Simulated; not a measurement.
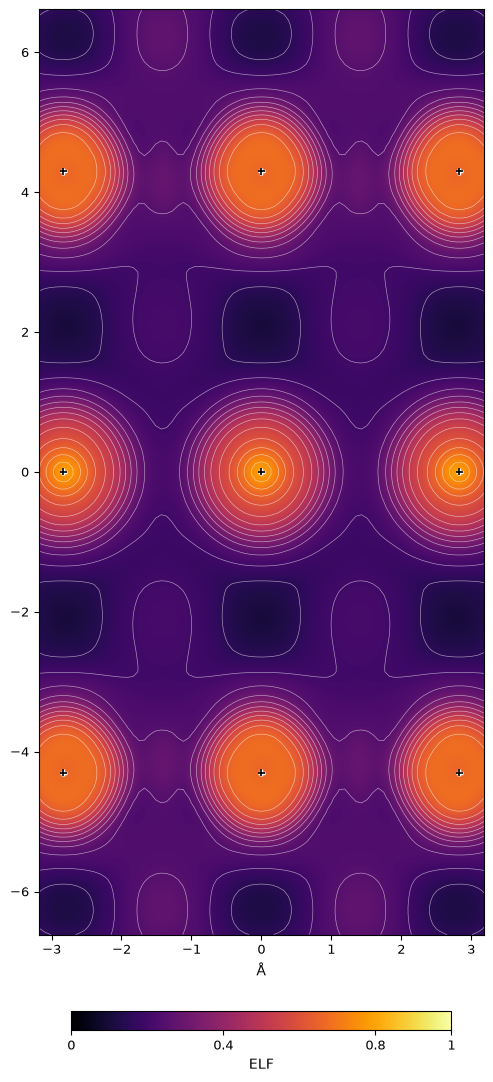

The ELF on a plane through atoms (crosses mark nuclei in the plane).

Theory: DFT PBE, scalar-relativistic, plane waves, PAW.

Candidates:
A. PtAu, a = 2.83 Å, b = 2.83 Å, c = 12.53 Å, α = 90.00°, β = 90.00°, γ = 90.00°. Space group P4/mmm; computed without spin polarisation.
B. TiAl$_{2}$, a = 3.93 Å, b = 12.15 Å, c = 4.01 Å, α = 90.00°, β = 90.00°, γ = 90.00°. Space group Cmmm; computed without spin polarisation.

**Which candidate gave the map?**

Candidate A: PtAu on the (100) plane of the conventional cell, which holds Au and Pt. Pt–Pt (2.83 Å): the ELF is about 0.30 at the midpoint (no shared electron pair shows on this line). Au–Au (2.83 Å): the ELF is about 0.20 at the midpoint (no shared electron pair shows on this line).

Run times: of two timed runs behind this, the shorter took 3.2 min of wall time and the longer 4.2 min, on 1 to 2 threads of AMD EPYC 7571 or Intel Xeon Platinum 8259CL (Skylake/Cascade Lake). Shared hosts; development build.
